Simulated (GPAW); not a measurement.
Input file:

```
from ase.dft.bandgap import bandgap
from ase.io import read, write
from ase.units import Bohr, GPa
from gpaw import GPAW, PW
from gpaw.elf import elf_from_dft_calculation

atoms = read('POSCAR')

calc = GPAW(mode=PW(800),
            xc='PBE',
            kpts={'size': (12, 12, 12), 'gamma': True},
            occupations={'name': 'methfessel-paxton', 'order': 0, 'width': 0.02},
            nbands=14,
            convergence={'density': 1e-05, 'energy': 1e-05},
            maxiter=150,
            txt='gpaw.txt')
atoms.calc = calc
energy = atoms.get_potential_energy()
forces = atoms.get_forces()
stress = atoms.get_stress()
calc.write('gs.gpw')
write('result.traj', atoms)
print(f'Energy: {energy:.6f} eV')
print('Forces (eV/A):')
print(forces.round(4))
print('Stress (GPa):', (stress / GPa).round(3))
print('Fermi level:', round(calc.get_fermi_level(), 4), 'eV')
print(f'Gap: {bandgap(calc)[0]:.4f} eV, direct: {bandgap(calc, direct=True)[0]:.4f} eV')

# fields on the real-space grid
write('density.cube', atoms, data=calc.get_pseudo_density() * Bohr**3)
write('potential.cube', atoms, data=calc.get_electrostatic_potential())
write('elf.cube', atoms, data=elf_from_dft_calculation(calc).data)
```

Run with:

```sh
OMP_NUM_THREADS=1 python run.py
```

Below, planes, directions and counts refer to the conventional cell (a = 3.00 Å, b = 3.78 Å, c = 7.80 Å, α = 90.00°, β = 90.00°, γ = 90.00°).

Space group Fmmm; a cell that goes back to a database of computed crystals (as listed there, or changed since), not necessarily the ambient phase; not relaxed (largest force 1.2 eV/Å); computed pressure about −2 GPa in this cell.

Level of theory: GPAW, Kohn-Sham DFT of a periodic cell, PBE, GPAW PAW data sets (gpaw-data 1.2.1).

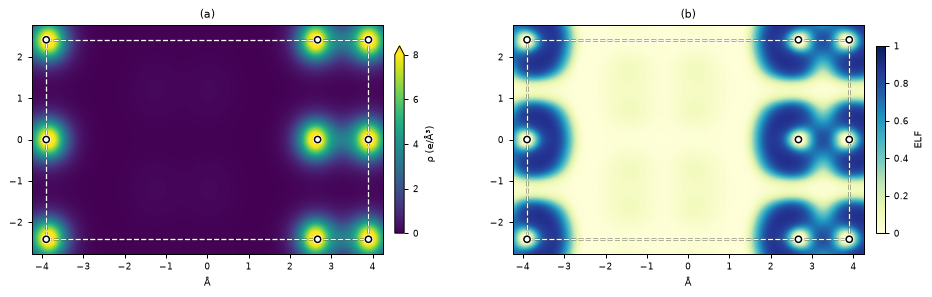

O. (a) valence pseudo-density; (b) ELF on the (110) plane of the conventional cell. Circles mark the nuclei in the plane (O).

Q: Describe what can be read from this map.

A:
- Atoms in the plane: O.
- O–O (1.23 Å): ρ at the midpoint is about 3.5 e/Å³; the ELF peaks at about 0.80 between the atoms (inside overlapping PAW spheres, so only a guide), as expected for localised, covalent bonding.
- Between the atoms the lowest density in this plane is 0.02 e/Å³.

Time and hardware: the PBE single point behind this (2 atoms in its input) needed 4.7 min on one thread of Arm Neoverse N1. The host was shared, so the time is rough.
